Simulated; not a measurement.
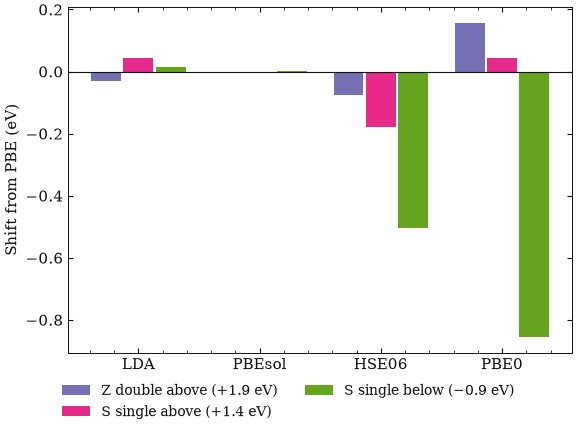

Levels near the Fermi level of Ge, space group Cmcm, close to P6_3/mmc, 2 atoms in the primitive cell (a = 2.99 Å, b = 2.99 Å, c = 4.73 Å, α = 90.00°, β = 90.00°, γ = 120.33°), a metal, by five methods on one cell, as shifts from PBE. Each level is counted from the Fermi level of its run and named by k point, degeneracy (spin aside) and side; the legend gives its PBE energy. In reduced coordinates of the cell that was run, Z is (0, 0, 0.5) and S is (0, 0.5, 0). The cell is at 4 GPa in PBE.

Q: Which method departs most from PBE, and how?

A: PBE0: it moves Z double above by +0.16 eV, S single above by +0.04 eV and S single below by −0.85 eV. Exact exchange pushes filled levels down from the Fermi level and so widens the occupied bands.

| method | Z double above (eV) | S single above (eV) | S single below (eV) |
| --- | --- | --- | --- |
| LDA | 1.86 | 1.49 | −0.86 |
| PBE | 1.89 | 1.45 | −0.87 |
| PBEsol | 1.89 | 1.44 | −0.87 |
| HSE06 | 1.81 | 1.27 | −1.38 |
| PBE0 | 2.05 | 1.49 | −1.73 |

Settings. LDA: built-in PAW, 10×10×6 k mesh, 420 eV cutoff, Fermi-Dirac smearing of 0.05 eV. PBE: built-in PAW, 10×10×6 k mesh, 420 eV cutoff, Fermi-Dirac smearing of 0.05 eV. PBEsol: built-in PAW, 10×10×6 k mesh, 420 eV cutoff, Fermi-Dirac smearing of 0.05 eV. HSE06: built-in PAW, 6×6×4 k mesh, 420 eV cutoff, Fermi-Dirac smearing of 0.05 eV. PBE0: built-in PAW, 6×6×4 k mesh, 420 eV cutoff, Fermi-Dirac smearing of 0.05 eV. No run carries moments or holds spin-orbit coupling.

This isn't the form of Ge at room conditions, which is diamond. LDA, PBEsol, HSE06 and PBE0: the PAW data sets were made with another functional. HSE06 and PBE0: the k mesh is coarse, so the values aren't converged, least of all with exact exchange. PBE0: unscreened exact exchange wrongly thins out the states at the Fermi level of a metal. The meshes or smearings differ, which moves the Fermi levels by some hundredths of an eV or more.

Wall-clock times with 2 atoms in the input: LDA single point, 2.5 s on 2 threads; PBE single point, 2.6 s on 2 threads; PBEsol single point, 3.1 s on 2 threads; HSE06 single point, 25 s on one NVIDIA H100 GPU, with 2 threads; PBE0 single point, 37 s on 2 threads. They ran on 2 threads of AMD EPYC 7R13 (Zen 3) or Intel Xeon at 2.7 GHz, plus one NVIDIA H100 GPU for one of the runs. The times give a sense of scale, and aren't a controlled comparison. The hosts were shared, so the times are rough. The program was a development build.
